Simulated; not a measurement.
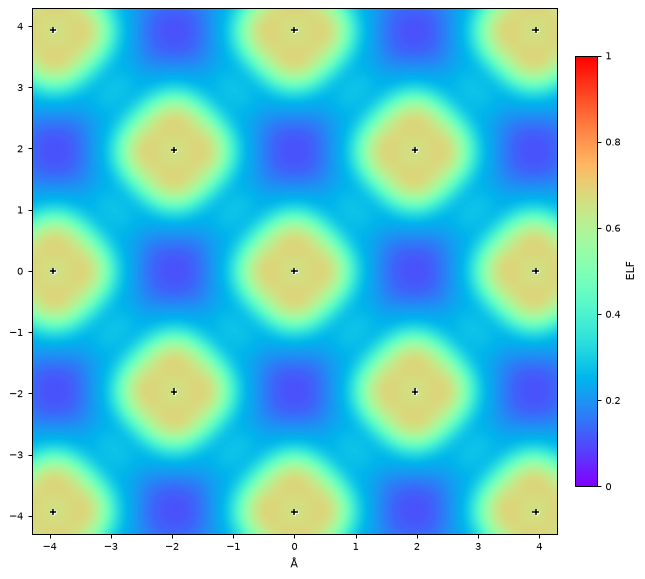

The electron localisation function on a plane through atoms (crosses mark nuclei in the plane).

Theory: DFT r2SCAN, scalar-relativistic, plane waves, PAW.

Candidates:
A. Pt, a = 3.94 Å, b = 3.94 Å, c = 3.94 Å, α = 90.00°, β = 90.00°, γ = 90.00°. Space group Fm-3m.
B. Hf2S, a = 3.38 Å, b = 3.38 Å, c = 11.74 Å, α = 90.00°, β = 90.00°, γ = 120.00°. Space group P6₃/mmc; a cell that goes back to a database of computed crystals (as listed there, or changed since), not necessarily the ambient phase.
C. TiAl3, a = 3.82 Å, b = 3.82 Å, c = 8.56 Å, α = 90.00°, β = 90.00°, γ = 90.00°. Space group I4/mmm; a cell that goes back to a database of computed crystals (as listed there, or changed since), not necessarily the ambient phase; computed without spin polarisation.

Which candidate gave the map?

Candidate A: Pt on the (100) plane of the conventional cell, which holds Pt. Pt–Pt (2.79 Å): the ELF is about 0.30 at the midpoint (no shared electron pair shows on this line).

Cost: 3 timed runs behind this (r2SCAN cell relaxation) needed 14 s to 6.6 min of wall time each, on 1 to 2 threads of various Arm Neoverse and Intel Xeon processors. The hosts were shared with other jobs. The program was a development build.
